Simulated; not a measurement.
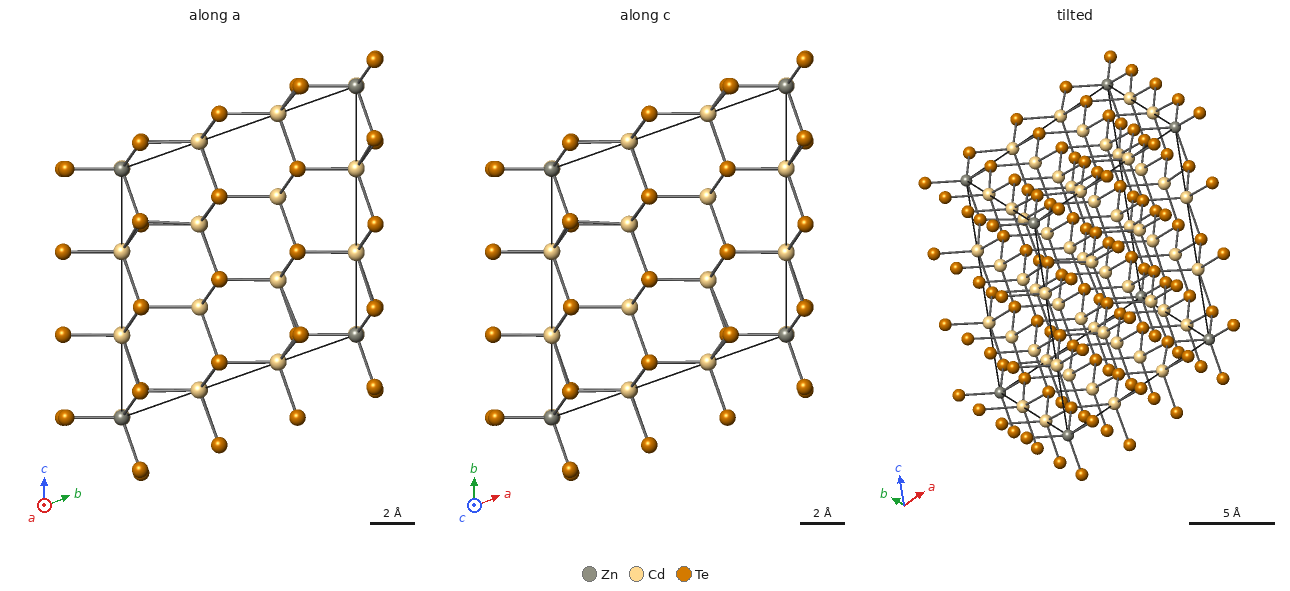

Shown here is a ball-and-stick view of the crystal, taken along the a axis, along the c axis and slightly off an axis. Thin lines show the simulation cell, with boundary atoms drawn in all their periodic places. A few atoms beyond the faces are included.

The composition is ZnCd26Te27.

What is Cd bonded to?

Answer. Four Te in a tetrahedral arrangement at about 2.7 Å.

What is the coordination of Zn?

Answer. Each Zn has four Te in a tetrahedral arrangement at about 2.6 Å.

Does the bonding give isolated units, chains, sheets or a framework?

Answer. The bonds build a three-dimensional framework.

Source of the structure: a structure as deposited in the Crystallography Open Database, repeated into a supercell with a point defect put in. The atoms were relaxed in a fixed cell with the program, DFT, PBE, plane-wave PAW, scalar-relativistic, frozen cores.

At this level of theory the cell isn't at rest (compressed, at 8 GPa), so its distances can differ from those at equilibrium, the more so the softer the solid.

Run time: the run behind this (54 atoms in its input) took 89 s of wall time on 4 threads of AMD EPYC 9R45 (Zen 5), with a peak memory of 5.9 GiB. Command: `dft run input.yaml --threads 4 --pin off --max-ram 8192MiB --backend cpu --events-out ev --progress --plain --runs-dir out`. The host was shared with other jobs. The program was a development build.
